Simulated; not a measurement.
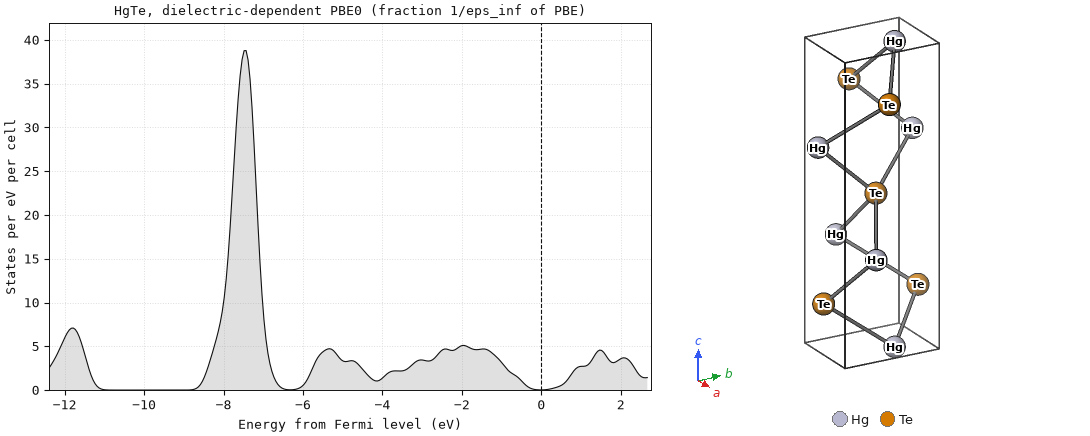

Density of states of HgTe, space group P3_221, 6 atoms in the cell, beside the structure. Computed with an electronic-structure code: DFT, dielectric-dependent PBE0 (fraction 1/eps_inf of PBE), plane waves, PAW, no spin polarisation, 6×6×2 k mesh, 420 eV cutoff. Energies are counted from the Fermi level, put mid-gap where there is a gap. The curve is built from the levels of the k mesh with Gaussians 0.4 eV wide, which also blur the band edges.

There is a gap; over the k points computed it is 0.77 eV (indirect; the smallest direct gap is 0.96 eV). The upper group of valence states starts about 8.0 eV under the valence-band top (which lies at −0.4 eV on this axis), with a gap beneath it; it holds about 48 electrons a cell. Within the window shown, the tallest peak of the filled states lies 7.0 eV under the valence-band top, at about 39 states per eV and cell.

Spin-orbit coupling is left out, which matters for Hg and Te.

Run time: the run behind this (6 atoms in its input) needed 6.1 min (wall time) on one NVIDIA H100 GPU, with 2 threads of AMD EPYC 7R13 (Zen 3). The host was shared, so the time is rough. The program was a development build.
